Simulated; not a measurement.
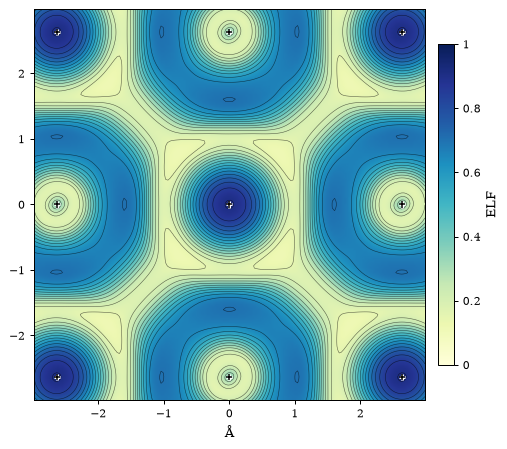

The ELF on a plane through atoms (crosses mark nuclei in the plane).

These are results of an electronic-structure code, DFT, PAW plane waves, r2SCAN, not measurements.

Candidates:
A. MnAs, a = 5.27 Å, b = 5.27 Å, c = 5.27 Å, α = 90.00°, β = 90.00°, γ = 90.00°. Space group Fm-3m; built by placing these elements on a known structure type; computed pressure about −2 GPa in this cell; site moments Mn: +4.0 μB (×4) in one cell of 8 atoms, with smaller moments on As (up to −0.19 μB) (parallel main moments, as the calculation's own cell holds one site of this kind); spin-polarised.
B. Au, a = 4.24 Å, b = 4.24 Å, c = 4.24 Å, α = 90.00°, β = 90.00°, γ = 90.00°. Space group Fm-3m; built by placing these elements on a known structure type; computed pressure about −10 GPa in this cell; computed without spin polarisation.
C. AlAgO2, a = 5.46 Å, b = 7.02 Å, c = 5.40 Å, α = 90.00°, β = 90.00°, γ = 90.00°. Space group Pna2₁; computed pressure about −2 GPa in this cell.

Which system is this?

Candidate A: MnAs on the (010) plane of the conventional cell, which holds Mn and As. Mn–As (2.63 Å): the ELF is about 0.55 at the midpoint.

Timing: 3 timed runs behind this needed 8.3 s to 4.9 min of wall time each, on one thread (processor not recorded). The program was a development build.
